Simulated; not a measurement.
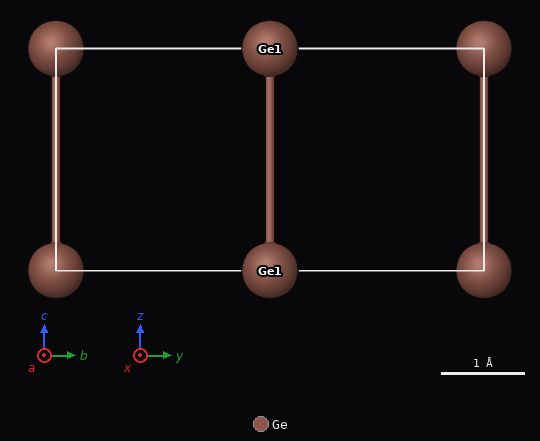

Energy scan for crystalline Ge (Cmmm), in which the cell is strained along y alone, with the atoms kept at their fractional coordinates. x, y and z are the Cartesian axes of the input. The picture shows the reference cell. A ball-and-stick model of the conventional cell (2 times the calculation's cell), seen along the a axis. Lengths and directions refer to the drawn axes.

Method: DFT PBEsol, scalar-relativistic, plane waves, PAW. Set-up: plane-wave cutoff 420 eV; k-point mesh 20 × 20 × 18; occupations gaussian; smearing width 0.15 eV; no spin polarisation. Energies (free energies at the smearing named) are counted from the cell as listed in its source, which wasn't relaxed.

```xyz
1
Lattice="1.3971 -2.6005 0.0000 1.3971 2.6005 0.0000 0.0000 0.0000 2.6982" Properties=species:S:1:pos:R:3 pbc="T T T"
Ge    1.3971    0.0000    0.0000
```

**Predict the energy profile (the strain: −0.020, −0.015, −0.010, 0.000, 0.005, 0.010, 0.015, 0.020).**

```
strain  ΔE (meV/atom)
−0.020           −9.4
−0.015           −7.5
−0.010           −5.4
 0.000            0.0
 0.005            3.1
 0.010            6.6
 0.015           10.3
 0.020           14.2
```

Of the computed points the lowest is at the strain −0.02, −9.4 meV/atom. The energy is still falling at the end of the range, so the minimum along this coordinate lies there or beyond. At the ends of the scan the energy is −9.4 meV/atom (−0.02) and 14.2 meV/atom (0.02). The unrelaxed reference is under a pressure of −4.1 GPa, which tilts the curve. The distortion keeps the space group Cmmm. At the strain −0.02 the cell of the drawing goes b 5.201 → 5.097 Å.

As a plot:

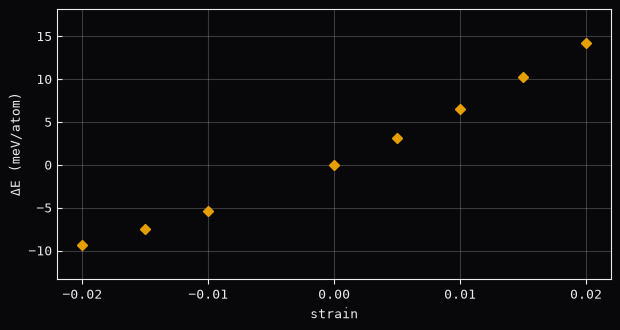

Cost: 8 of the runs behind this (PBEsol single point) took 11 to 19 s of wall time each (median 11 s), on one thread of Arm Neoverse V1 (where recorded). Launch command of the longest: `dft run input.yaml --threads 1 --pin off --max-ram 2560MiB --backend cpu --events-out ev --progress --plain --runs-dir out`. Some hosts were shared, so the times are rough. The program was a development build.
